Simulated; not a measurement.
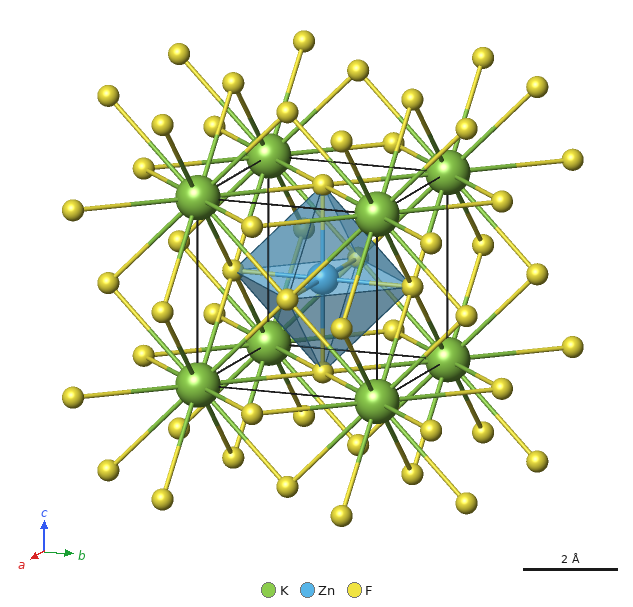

Structure drawing (polyhedral), viewed slightly off an axis. The frame is the conventional unit cell; atoms at its boundary are shown with their periodic copies. A few atoms beyond the faces are included.

KZnF₃, space group Pm-3m (No. 221), a = 4.13 Å, b = 4.13 Å, c = 4.13 Å, α = 90.00°, β = 90.00°, γ = 90.00°.

The calculation used DFT r2SCAN, scalar-relativistic, plane waves, PAW, with a cutoff energy of 500 eV, the zone sampled with 6×6×6 points, Gaussian smearing of 0.02 eV, no spin polarisation.

Does it come out as a metal, or with a gap?

Answer. An insulator at this level, with a gap of 4.48 eV on the k-mesh (the true edges may lie between mesh points, so the gap can be somewhat smaller).

Its origin is a structure as deposited in the Crystallography Open Database. Earlier steps of the study may have refined or changed the cell and positions. It went into a calculation with the program.

Timing: the run behind this (5 atoms in its input, 2 SCF iterations) took 6.2 s on one thread of Arm Neoverse V2. The host was shared, so the time is rough. The program was a development build.
